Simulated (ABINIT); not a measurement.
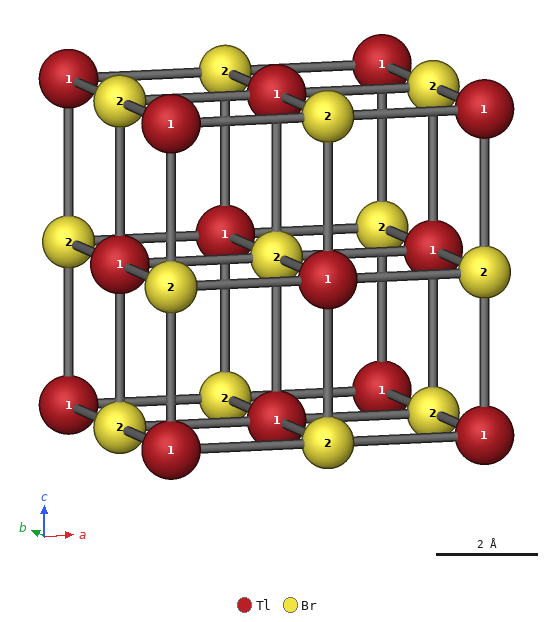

Fig. 1: The structure (ball-and-stick view of the cell 4 times as large as that of the calculation, set on its symmetry axes, seen slightly off an axis; atoms are numbered from 1 in the order of the input). Near neighbours in the crystal (not all of them lie inside the picture): Tl has 6 Br at 3.30 Å; Br has 6 Tl at 3.30 Å.

## G0W0 calculation of TlBr (part 1 of 4)

- system: TlBr (2 atoms in the cell)
- method: Kohn-Sham DFT of a periodic cell, RPBE, unnamed-code PAW PBE default generated set, frozen core, G0W0, no spin polarisation (ABINIT 10.8.3)

The structure derives from a Materials Project entry. The geometry was changed: volume scaled by 0.96.

The input
```
# Datasets
ndtset 4

# Pseudopotentials
pp_dirpath "./"
pseudos "Tl.GGA_PBE-dft.xml, Br.GGA_PBE-dft.xml"

# Structure
acell 4.6624832171 4.6624832171 4.6624832171 Angstrom
rprim
     0.0000000000     0.7071067812     0.7071067812
     0.7071067812     0.0000000000     0.7071067812
     0.7071067812     0.7071067812     0.0000000000
ntypat 2
znucl 81 35
natom 2
typat 1 2
chkprim 0
chksymtnons 0
tolsym 1.0e-6
xred
            0.0            0.0            0.0
            1/2            1/2            1/2

# Plane-wave basis
ecut 419.055348 eV
pawecutdg 30.8
pawxcdev 0

# k points
kptopt 1
ngkpt 4 4 4
nshiftk 1
shiftk 0.0 0.0 0.0
istwfk *1

# Exchange and correlation
ixc 15

# Bands and occupations
occopt 1

# SCF cycle
nstep 80
diemac 2.0

# Output
iomode 3
prteig 0
prtebands 0

# Dataset 1: ground state
nband1 10
tolvrs1 1.0e-10
prtden1 1
prtwf1 0

# Dataset 2: empty bands at fixed density
iscf2 -2
getden2 1
nband2 54
nbdbuf2 4
tolwfr2 1.0e-12
nstep2 120
prtden2 0

# Dataset 3: screening
optdriver3 3
getwfk3 2
nband3 50
ecuteps3 2.5
ecutwfn3 15.4
inclvkb3 0
ppmodel3 2
nfreqim3 0

# Dataset 4: self-energy
optdriver4 4
getwfk4 2
nband4 50
ecuteps4 2.5
ecutsigx4 15.4
ecutwfn4 15.4
symsigma4 1
getscr4 3
getden4 1
ppmodel4 2
gw_qprange4 0
```

Machine: 1 thread of AMD EPYC 7571, 176 GiB of memory available, shared host.

Launched with:
```bash
abinit run.abi > log 2>&1
```

The program's output
```
.Version 10.8.3 of ABINIT
 DATASET    1 : space group Fm -3 m (#225); Bravais cF (face-center cubic)
================================================================================
 Values of the parameters that define the memory need for DATASET  1.
     intxc =       0    ionmov =       0      iscf =      17    lmnmax =      25
     lnmax =       7     mgfft =      32  mpssoang =       4    mqgrid =    3001
     natom =       2  nloc_mem =       2    nspden =       1   nspinor =       1
    nsppol =       1      nsym =      48    n1xccc =       1    ntypat =       2
    occopt =       1   xclevel =       2
       mpw =        1411          nfft =       32768          nkpt =           8
 PAW method is used; the additional fine FFT grid is defined by:
   mgfftf=        48    nfftf =    110592
================================================================================
================================================================================

 DATASET    2 : space group Fm -3 m (#225); Bravais cF (face-center cubic)
================================================================================
 Values of the parameters that define the memory need for DATASET  2.
     intxc =       0    ionmov =       0      iscf =      -2    lmnmax =      25
     lnmax =       7     mgfft =      32  mpssoang =       4    mqgrid =    3001
     natom =       2  nloc_mem =       2    nspden =       1   nspinor =       1
    nsppol =       1      nsym =      48    n1xccc =       1    ntypat =       2
    occopt =       1   xclevel =       2
       mpw =        1411          nfft =       32768          nkpt =           8
 PAW method is used; the additional fine FFT grid is defined by:
   mgfftf=        48    nfftf =    110592
================================================================================
================================================================================

 DATASET    3 : space group Fm -3 m (#225); Bravais cF (face-center cubic)
================================================================================
 Values of the parameters that define the memory need for DATASET  3.
     intxc =       0    ionmov =       0      iscf =      17    lmnmax =      25
     lnmax =       7     mgfft =      32  mpssoang =       4    mqgrid =    3001
     natom =       2  nloc_mem =       2    nspden =       1   nspinor =       1
    nsppol =       1      nsym =      48    n1xccc =       1    ntypat =       2
    occopt =       1   xclevel =       2
       mpw =        1411          nfft =       32768          nkpt =           8
 PAW method is used; the additional fine FFT grid is defined by:
   mgfftf=        48    nfftf =    110592
================================================================================
================================================================================

 DATASET    4 : space group Fm -3 m (#225); Bravais cF (face-center cubic)
================================================================================
 Values of the parameters that define the memory need for DATASET  4.
     intxc =       0    ionmov =       0      iscf =      17    lmnmax =      25
     lnmax =       7     mgfft =      32  mpssoang =       4    mqgrid =    3001
     natom =       2  nloc_mem =       2    nspden =       1   nspinor =       1
    nsppol =       1      nsym =      48    n1xccc =       1    ntypat =       2
    occopt =       1   xclevel =       2
       mpw =        1411          nfft =       32768          nkpt =           8
 PAW method is used; the additional fine FFT grid is defined by:
   mgfftf=        48    nfftf =    110592
================================================================================
================================================================================

--------------------------------------------------------------------------------
------------- Echo of variables that govern the present computation ------------
--------------------------------------------------------------------------------
 -outvars: echo values of preprocessed input variables --------
            acell      8.8108163470E+00  8.8108163470E+00  8.8108163470E+00 Bohr
              amu      2.04383300E+02  7.99040000E+01
          chkprim           0
      chksymtnons           0
           diemac      2.00000000E+00
             ecut1     1.54000000E+01 Hartree
             ecut2     1.54000000E+01 Hartree
             ecut3     1.54000000E+01 Hartree
             ecut4     1.54000000E+01 Hartree
          ecuteps1     0.00000000E+00 Hartree
          ecuteps2     0.00000000E+00 Hartree
          ecuteps3     2.50000000E+00 Hartree
          ecuteps4     2.50000000E+00 Hartree
         ecutsigx1     0.00000000E+00 Hartree
         ecutsigx2     0.00000000E+00 Hartree
         ecutsigx3     0.00000000E+00 Hartree
         ecutsigx4     1.54000000E+01 Hartree
          ecutwfn1     0.00000000E+00 Hartree
          ecutwfn2     0.00000000E+00 Hartree
          ecutwfn3     1.54000000E+01 Hartree
          ecutwfn4     1.54000000E+01 Hartree
           getden1          0
           getden2          1
           getden3          0
           getden4          1
           getscr1          0
           getscr2          0
           getscr3          0
           getscr4          3
           getwfk1          0
           getwfk2          0
           getwfk3          2
           getwfk4          2
          inclvkb1          2
          inclvkb2          2
          inclvkb3          0
          inclvkb4          2
             iscf1         17
             iscf2         -2
             iscf3         17
             iscf4         17
              ixc          15
           jdtset        1    2    3    4
         kptrlatt        4    0    0      0    4    0      0    0    4
          kptrlen      3.52432654E+01
            natom           2
            nband1         10
            nband2         54
            nband3         50
            nband4         50
           nbdbuf1          0
           nbdbuf2          4
           nbdbuf3          0
           nbdbuf4          0
           ndtset           4
          nfreqim1         -1
          nfreqim2         -1
          nfreqim3          0
          nfreqim4         -1
            ngfft          32      32      32
          ngfftdg          48      48      48
             nkpt           8
           npweps1          0
           npweps2          0
           npweps3         89
           npweps4         89
          npwsigx1          0
          npwsigx2          0
          npwsigx3          0
          npwsigx4       1411
            nstep1         80
            nstep2        120
            nstep3         80
            nstep4         80
             nsym          48
           ntypat           2
        optdriver1          0
        optdriver2          0
        optdriver3          3
        optdriver4          4
        pawecutdg      3.08000000E+01 Hartree
         pawxcdev           0
          ppmodel1          1
          ppmodel2          1
          ppmodel3          2
          ppmodel4          2
           prtden1          1
           prtden2          0
           prtden3          1
           prtden4          1
        prtebands           0
           prteig           0
            prtwf1          0
            prtwf2          1
            prtwf3          1
            prtwf4          1
            rprim      0.0000000000E+00  7.0710678120E-01  7.0710678120E-01
                       7.0710678120E-01  0.0000000000E+00  7.0710678120E-01
                       7.0710678120E-01  7.0710678120E-01  0.0000000000E+00
          spgroup         225
           tolsym      1.00000000E-06
           tolvrs1     1.00000000E-10
           tolvrs2     0.00000000E+00
           tolvrs3     0.00000000E+00
           tolvrs4     0.00000000E+00
           tolwfr1     0.00000000E+00
           tolwfr2     1.00000000E-12
           tolwfr3     0.00000000E+00
           tolwfr4     0.00000000E+00
            typat      1  2
           useylm           1
           xangst      0.0000000000E+00  0.0000000000E+00  0.0000000000E+00
                       3.2968735000E+00  3.2968735000E+00  3.2968735000E+00
            xcart      0.0000000000E+00  0.0000000000E+00  0.0000000000E+00
                       6.2301879868E+00  6.2301879868E+00  6.2301879868E+00
             xred      0.0000000000E+00  0.0000000000E+00  0.0000000000E+00
                       5.0000000000E-01  5.0000000000E-01  5.0000000000E-01
            znucl       81.00000   35.00000

================================================================================

 chkinp: Checking input parameters for consistency, jdtset=   1.

 chkinp: Checking input parameters for consistency, jdtset=   2.

 chkinp: Checking input parameters for consistency, jdtset=   3.

 chkinp: Checking input parameters for consistency, jdtset=   4.

================================================================================
== DATASET  1 ==================================================================

--- !DatasetInfo
iteration_state: {dtset: 1, }
dimensions: {natom: 2, nkpt: 8, mband: 10, nsppol: 1, nspinor: 1, nspden: 1, mpw: 1411, }
cutoff_energies: {ecut:  15.4, pawecutdg:  30.8, }
electrons: {nelect:   2.00000000E+01, charge:   0.00000000E+00, occopt:   1.00000000E+00, tsmear:   1.00000000E-02, }
meta: {optdriver: 0, ionmov: 0, optcell: 0, iscf: 17, paral_kgb: 0, }
...

 Exchange-correlation functional for the present dataset will be:
  GGA: RPBE functional - ixc=15
  Hammer, L. B. Hansen, and J. K. Norskov, PRB 59, 7413 (1999)

 Real(R)+Recip(G) space primitive vectors, cartesian coordinates (Bohr,Bohr^-1):
 R(1)=  0.0000000  6.2301880  6.2301880  G(1)= -0.0802544  0.0802544  0.0802544
 R(2)=  6.2301880  0.0000000  6.2301880  G(2)=  0.0802544 -0.0802544  0.0802544
 R(3)=  6.2301880  6.2301880  0.0000000  G(3)=  0.0802544  0.0802544 -0.0802544
 Unit cell volume ucvol=  4.8365251E+02 bohr^3
 Angles (23,13,12)=  6.00000000E+01  6.00000000E+01  6.00000000E+01 degrees

 Coarse grid specifications (used for wave-functions):

 getcut: wavevector=  0.0000  0.0000  0.0000  ngfft=  32  32  32
         ecut(hartree)=     15.400   => boxcut(ratio)=   2.05593

 Fine grid specifications (used for densities):

 getcut: wavevector=  0.0000  0.0000  0.0000  ngfft=  48  48  48
         ecut(hartree)=     30.800   => boxcut(ratio)=   2.18064

--- Pseudopotential description ------------------------------------------------
- pspini: atom type   1  psp file is ./Tl.GGA_PBE-dft.xml
 Pseudopotential format is: paw10
 basis_size (lnmax)=  7 (lmn_size= 25), orbitals=   0   0   1   1   2   2   3
 Spheres core radius: rc_sph= 2.63805767
 Shapefunction is NUMERIC type: directly read from atomic data file
 Radius for shape functions =  2.63805767
 Compensation charge density is not taken into account in XC energy/potential

- pspini: atom type   2  psp file is ./Br.GGA_PBE-dft.xml
 Pseudopotential format is: paw10
 basis_size (lnmax)=  6 (lmn_size= 18), orbitals=   0   0   1   1   2   2
 Spheres core radius: rc_sph= 2.63805767
 Shapefunction is NUMERIC type: directly read from atomic data file
 Radius for shape functions =  2.63805767
 Compensation charge density is not taken into account in XC energy/potential

   9.75003388E+02                                ecore*ucvol(ha*bohr**3)
--------------------------------------------------------------------------------

================================================================================

--- !BeginCycle
iteration_state: {dtset: 1, }
solver: {iscf: 17, nstep: 80, nline: 4, wfoptalg: 10, }
tolerances: {tolvrs: 1.00E-10, }
...

     iter   Etot(hartree)      deltaE(h)  residm     nres2
 ETOT  1  -64.662304692845    -6.466E+01 1.401E-01 7.462E-01
 ETOT  2  -64.797738836076    -1.354E-01 3.397E-04 2.686E-01
 ETOT  3  -64.797560540902     1.783E-04 1.219E-04 5.061E-02
 ETOT  4  -64.797885658260    -3.251E-04 1.291E-05 1.287E-03
 ETOT  5  -64.797938818295    -5.316E-05 4.240E-06 1.397E-04
 ETOT  6  -64.797946981790    -8.163E-06 4.946E-07 1.699E-05
 ETOT  7  -64.797947271734    -2.899E-07 1.443E-07 7.837E-07
 ETOT  8  -64.797947365525    -9.379E-08 1.851E-08 5.465E-08
 ETOT  9  -64.797947367796    -2.271E-09 4.983E-09 6.025E-09
 ETOT 10  -64.797947368251    -4.544E-10 6.076E-10 9.241E-11

 At SCF step   10       nres2   =  9.24E-11 < tolvrs=  1.00E-10 =>converged.

 Cartesian components of stress tensor (hartree/bohr^3)
  sigma(1 1)= -1.13086338E-04  sigma(3 2)=  0.00000000E+00
  sigma(2 2)= -1.13086338E-04  sigma(3 1)=  0.00000000E+00
  sigma(3 3)= -1.13086338E-04  sigma(2 1)=  0.00000000E+00

--- !ResultsGS
iteration_state: {dtset: 1, }
comment   : Summary of ground state results
lattice_vectors:
- [  0.0000000,   6.2301880,   6.2301880, ]
- [  6.2301880,   0.0000000,   6.2301880, ]
- [  6.2301880,   6.2301880,   0.0000000, ]
lattice_lengths: [   8.81082,    8.81082,    8.81082, ]
lattice_angles: [ 60.000,  60.000,  60.000, ] # degrees, (23, 13, 12)
lattice_volume:   4.8365251E+02
convergence: {deltae: -4.544E-10, res2:  9.241E-11, residm:  6.076E-10, diffor: null, }
etotal    :  -6.47979474E+01
entropy   :   0.00000000E+00
fermie    :   5.81261517E-02
cartesian_stress_tensor: # hartree/bohr^3
- [ -1.13086338E-04,   0.00000000E+00,   0.00000000E+00, ]
- [  0.00000000E+00,  -1.13086338E-04,   0.00000000E+00, ]
- [  0.00000000E+00,   0.00000000E+00,  -1.13086338E-04, ]
pressure_GPa:   3.3271E+00
xred      :
- [  0.0000E+00,   0.0000E+00,   0.0000E+00, Tl]
- [  5.0000E-01,   5.0000E-01,   5.0000E-01, Br]
cartesian_forces: # hartree/bohr
- [ -0.00000000E+00,  -0.00000000E+00,  -0.00000000E+00, ]
- [ -0.00000000E+00,  -0.00000000E+00,  -0.00000000E+00, ]
force_length_stats: {min:   0.00000000E+00, max:   0.00000000E+00, mean:   0.00000000E+00, }
...

 Integrated electronic density in atomic spheres:
```

Timing: the ABINIT run behind this (2 atoms in its input) took 8.3 min of wall time on one thread of AMD EPYC 7571. The machine was shared with other jobs, which can slow a run.
